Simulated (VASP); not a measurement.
```cif
data_structure
_symmetry_space_group_name_H-M 'P 1'
_symmetry_Int_Tables_number 1
_cell_length_a 7.7280
_cell_length_b 7.7280
_cell_length_c 7.7280
_cell_angle_alpha 79.628
_cell_angle_beta 79.628
_cell_angle_gamma 79.628
_cell_volume 441.34
loop_
_atom_site_label
_atom_site_type_symbol
_atom_site_fract_x
_atom_site_fract_y
_atom_site_fract_z
_atom_site_occupancy
Mg1 Mg 0.27672 0.61005 0.61005 1
Mg2 Mg 0.27672 0.94339 0.27672 1
Mg3 Mg 0.61005 0.27672 0.61005 1
Mg4 Mg 0.27672 0.27672 0.94339 1
Mg5 Mg 0.61005 0.61005 0.27672 1
Mg6 Mg 0.94339 0.94339 0.61005 1
Mg7 Mg 0.61005 0.94339 0.94339 1
Mg8 Mg 0.94339 0.27672 0.27672 1
Mg9 Mg 0.94339 0.61005 0.94339 1
Zn1 Zn 0.22347 0.22347 0.55681 1
Zn2 Zn 0.22347 0.55681 0.22347 1
Zn3 Zn 0.55681 0.89014 0.55681 1
Zn4 Zn 0.22347 0.89014 0.89014 1
Zn5 Zn 0.55681 0.22347 0.22347 1
Zn6 Zn 0.89014 0.55681 0.55681 1
Zn7 Zn 0.55681 0.55681 0.89014 1
Zn8 Zn 0.89014 0.89014 0.22347 1
Zn9 Zn 0.89014 0.22347 0.89014 1
O1 O 0.40524 0.73857 0.73857 1
O2 O 0.40524 0.07191 0.40524 1
O3 O 0.73857 0.40524 0.73857 1
O4 O 0.40524 0.40524 0.07191 1
O5 O 0.73857 0.73857 0.40524 1
O6 O 0.07191 0.07191 0.73857 1
O7 O 0.73857 0.07191 0.07191 1
O8 O 0.07191 0.40524 0.40524 1
O9 O 0.07191 0.73857 0.07191 1
O10 O 0.35190 0.35190 0.68523 1
O11 O 0.35190 0.68523 0.35190 1
O12 O 0.68523 0.01857 0.68523 1
O13 O 0.35190 0.01857 0.01857 1
O14 O 0.68523 0.35190 0.35190 1
O15 O 0.01857 0.68523 0.68523 1
O16 O 0.68523 0.68523 0.01857 1
O17 O 0.01857 0.01857 0.35190 1
O18 O 0.01857 0.35190 0.01857 1
```

Space group P3m1; a cell that goes back to a database of computed crystals (as listed there, or changed since), not necessarily the ambient phase.

All numbers below come from Kohn-Sham DFT of a periodic cell, PBE, VASP PAW PBE potentials, recommended in VASP 6.6.1.

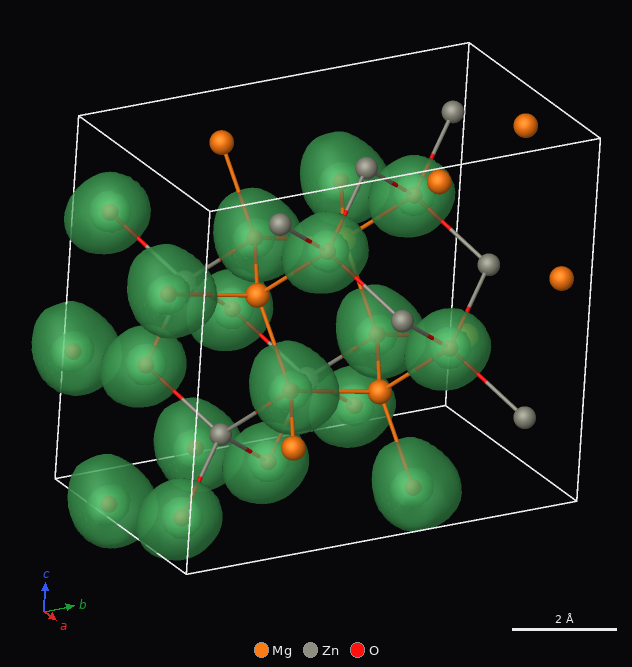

MgZnO2. Isosurface of the electron localisation function at 0.75 (green), seen slightly off an axis. Core shells and regions of very low density are left out. Sticks mark near contacts.

### Where are the electrons localised?

The ELF exceeds this value in 18 regions wrapped around O (the valence shell of each), counted in one cell of 36 atoms. Any copies at cell faces, edges or corners count once. Along the contacts the grid gives the following. Mg–O (1.99 Å): the ELF peaks at about 0.85 in the valence shell of O, 0.7 Å from its nucleus, and falls to about 0.50 next to Mg: a closed-shell, largely ionic contact. Zn–O (2.00 Å): the ELF peaks at about 0.80 in the valence shell of O, 0.6 Å from its nucleus, and is about 0.25 at the midpoint (no shared electron pair shows on this line).

### Does the calculation make it a metal, or give it a gap?

It is gapped, with a Kohn–Sham gap of 2.7 eV at the computed k-points, an upper bound to the gap of this method.

Cost: the PBE single point behind this (36 atoms in its input) needed 2.8 min on one MPI rank of Intel Xeon 6975P-C (Granite Rapids). Command: `mpirun -np 1 vasp_std > vasp.out`. The host was shared with other jobs, which can slow a run.
